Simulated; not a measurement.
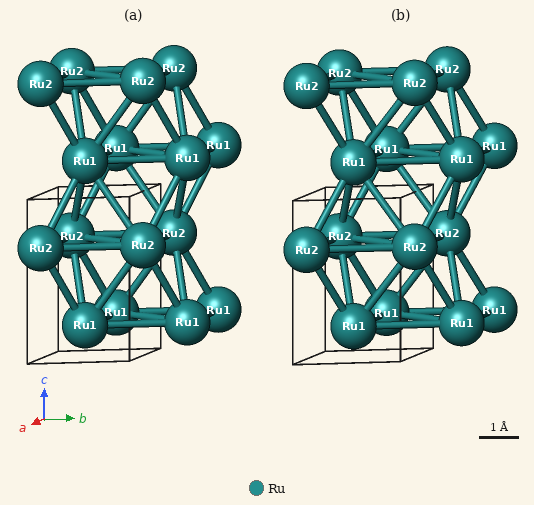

Left: a symmetric starting cell of Ru. Right: the same structure after one change, at the same scale. A ball-and-stick model of the cell of the calculation, repeated 2 × 2 × 2 with one cell outlined, seen slightly off an axis.

All numbers below come from DFT PBE, scalar-relativistic, plane waves, PAW. Set-up: plane-wave cutoff 420 eV; k-point mesh 18 × 18 × 10; occupations gaussian; smearing width 0.1 eV; no spin polarisation.

Q: Which change leads from the left to the right?

A: The cell is strained by −0.3 % along c and +5.7 % across it (volume +11.3 %), the atoms keeping their fractional coordinates. No relaxation follows. The starting cell wasn't computed here and needn't be at equilibrium, so the pressure needn't be due to the change alone.

Q: And its effect?

A: The pressure is −21.7 GPa (not all of it need come from the change, since the unchanged cell can be under pressure at this level too). The principal stresses (compression positive) are −11.2 GPa along c and −26.9 GPa across it. All forces vanish by symmetry. Among the bonded contacts that change: Ru–Ru 2.706 → 2.859 Å, Ru–Ru 2.650 → 2.698 Å. The space group stays P6_3/mmc (No. 194).

The PBE single point behind this (2 atoms in its input) took 6.4 s of wall time on one thread (processor not recorded). The program was a development build.
